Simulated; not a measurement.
BaGaSi: several calculations on one system

### Relaxation

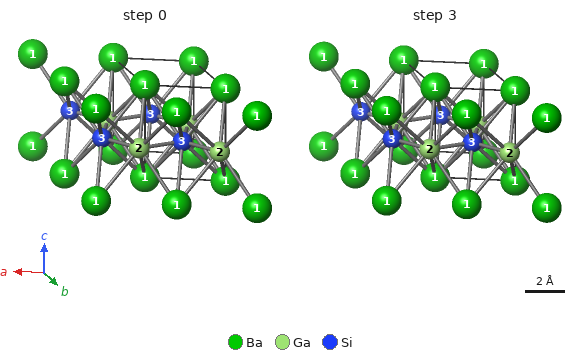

The structure of solid BaGaSi (set up in P-6m2) before (left) and after (right) a relaxation, at one scale.

A ball-and-stick model of the cell of the calculation, repeated 2 × 2 × 1 with one cell outlined, seen from a free direction.

Method: DFT PBEsol, scalar-relativistic, plane waves, PAW.

Input file:
```yaml
crystal:
  lattice:
    - [4.2377999971, 0.0, 0.0]
    - [-2.1188999985, 3.6700424536, 0.0]
    - [0.0, 0.0, 5.18213978]
  atoms:
    - { symbol: Ba, position: [0.0, 0.0, 0.0] }
    - { symbol: Ga, position: [0.33333333, 0.66666667, 0.5] }
    - { symbol: Si, position: [0.66666667, 0.33333333, 0.5] }
basis:
  ecutwfc: 420
kpoints:
  mp_grid: { grid: [12, 12, 8] }
hamiltonian:
  xc: pbesol
scf:
  occupations: { method: gaussian, width: 0.1 }
output:
  forces: true
  stress: true
  eigenvalues: true
relax:
  adjacent_minimum: "off"
  f_tol: 0.005
  max_steps: 80
  cell: { stress_tol: 0.05 }
```

Question: What changed between the two?

Answer: The energy falls by 7.3 meV per atom in 2 accepted moves (3 points after the start). All forces vanish by symmetry, so only the cell relaxes. The pressure goes from −1.84 to −0.02 GPa. At 1 point the geometry stayed and the basis and grid were re-selected for the new cell (energy shift of 0.1 meV per atom at most each time). The atoms keep their places relative to the cell (all moves are under 0.005 Å). The volume changes by −3.9 %, with a = b 4.238 → 4.212 Å (−0.6 %), c 5.182 → 5.043 Å (−2.7 %). Among the contacts that change: Ba1–Si3 3.564 → 3.503 Å, Ba1–Ga2 3.564 → 3.503 Å, Ga2–Si3 2.447 → 2.432 Å. The space group stays P-6m2 (No. 187).

### A change

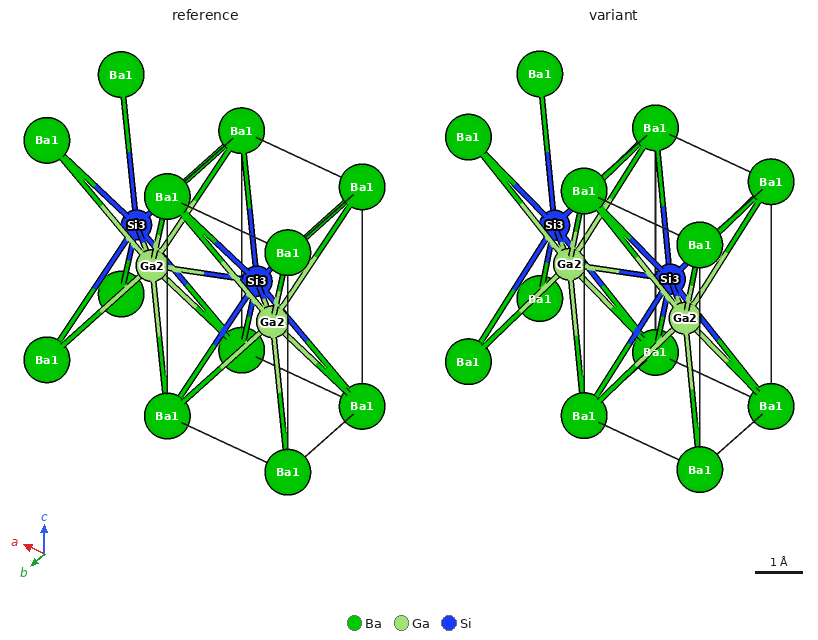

Left: crystalline BaGaSi (set up in P-6m2). Right: the same structure after one change, at the same scale. The picture is a ball-and-stick view of the cell of the calculation, repeated 2 × 1 × 1 with one cell outlined, seen from a free direction.

The calculation used DFT PBEsol, scalar-relativistic, plane waves, PAW. Settings: plane-wave cutoff 420 eV; k-point mesh 12 × 12 × 8; occupations gaussian; smearing width 0.1 eV; no spin polarisation.

> Which change leads from the left to the right?

Biaxial strain in the a–b plane, −4.0 %, is applied. The c axis and the atoms are relaxed.

> How do the computed properties respond?

The energy rises by 40.8 meV per atom. Pressure: 0.0 GPa before, 4.6 GPa after. The principal stresses (compression positive) are 0.0 GPa along c and 6.8 GPa across it. The drawn cell changes as follows: a = b 4.212 → 4.043 Å (−4.0 %), c 5.043 → 5.161 Å (+2.3 %); the volume changes by −5.7 %. The atoms keep their places relative to the cell (all moves are under 0.005 Å). Among the bonded contacts that change: Ga–Si 2.432 → 2.335 Å, Ba–Si 3.503 → 3.480 Å, Ba–Ga 3.503 → 3.480 Å. The space group stays P-6m2 (No. 187).

### Series

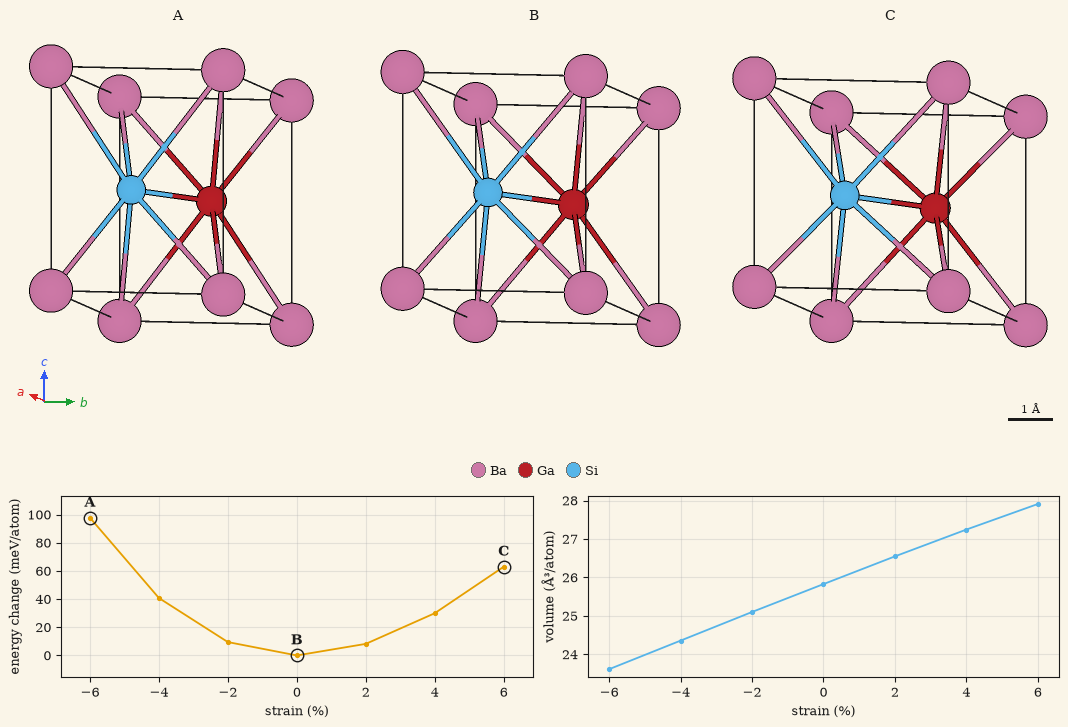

Members of a series of calculations on crystalline BaGaSi (set up in P-6m2), marked on the first curve. A ball-and-stick model of the cell of the calculation, seen from a free direction.

These are results of DFT PBEsol, scalar-relativistic, plane waves, PAW, not measurements. (plane-wave cutoff 420 eV; k-point mesh 12 × 12 × 8; occupations gaussian; smearing width 0.1 eV; no spin polarisation)

**Describe the series.**

Biaxial strain in the a–b plane, c and atoms relaxed. A (strain −6.0 %): energy change 97.8 meV/atom, volume 23.62 Å³ per atom. B (strain 0.0 %): energy change 0.0 meV/atom, volume 25.83 Å³ per atom. C (strain 6.0 %): energy change 63.0 meV/atom, volume 27.91 Å³ per atom. The rest compares A with C. Cell: a = b 3.959 → 4.465 Å (+12.8 %), c 5.219 → 4.850 Å (−7.1 %). Volume +18.2 %. Some distances before and after: Ga–Si 2.286 → 2.578 Å, Ba–Si 3.469 → 3.539 Å, Ba–Ga 3.469 → 3.539 Å.

Wall time of the runs with 3 atoms in the input, where recorded: PBEsol single point, 15 s; PBEsol cell relaxation (7 runs), 32 to 68 s each. They ran on one thread (processor not recorded). This isn't a like-for-like benchmark. The program was a development build.
